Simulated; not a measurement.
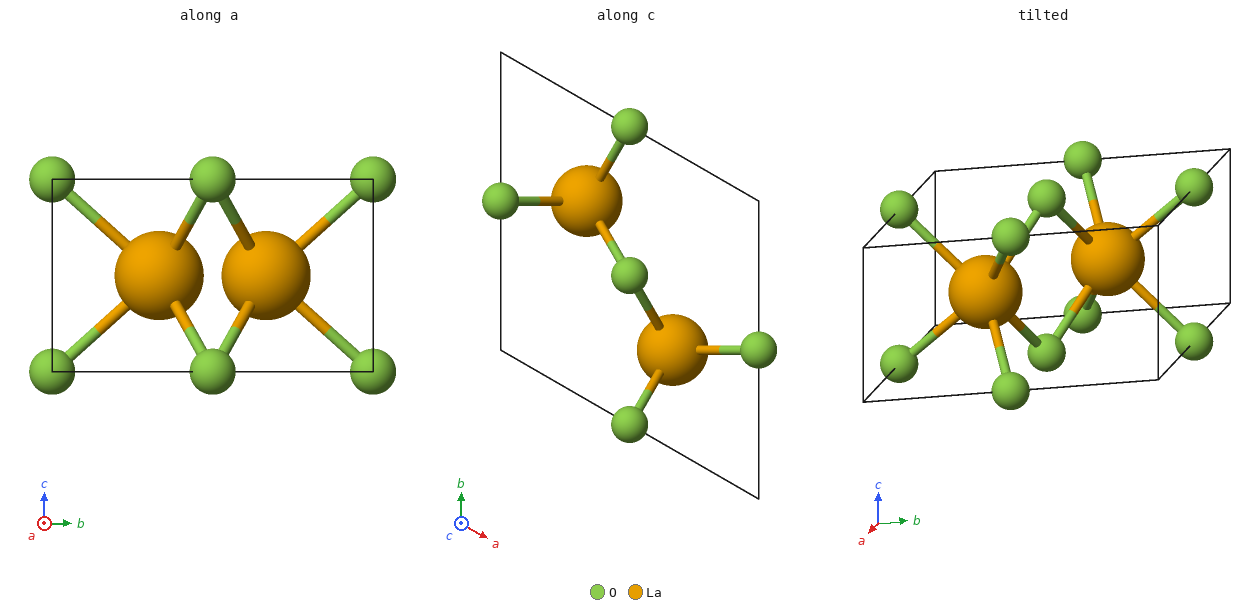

A ball-and-stick picture of a crystal structure, seen along the a axis, along the c axis and slightly off an axis. One unit cell is framed, with atoms on its boundary repeated.

It has the composition La₂O₃. Within 0.01 Å the space group is P6/mmm (No. 191), primitive hexagonal. Content of the cell: 2 La, 3 O (Z = 1). Each O atom is coordinated by four La in a distorted square planar arrangement. Each La is bonded to six O in a trigonal prismatic arrangement. The bonds build a three-dimensional framework.

The initial geometry was a structure based on an entry of the Crystallography Open Database. It was relaxed at fixed volume with the program, DFT r2SCAN, scalar-relativistic, plane waves, PAW.

Time and hardware: the r2SCAN fixed-volume relaxation behind this took 9.9 s of wall time on 4 threads of Intel Xeon at 2.8 GHz (Skylake/Cascade Lake). Shared host; development build.
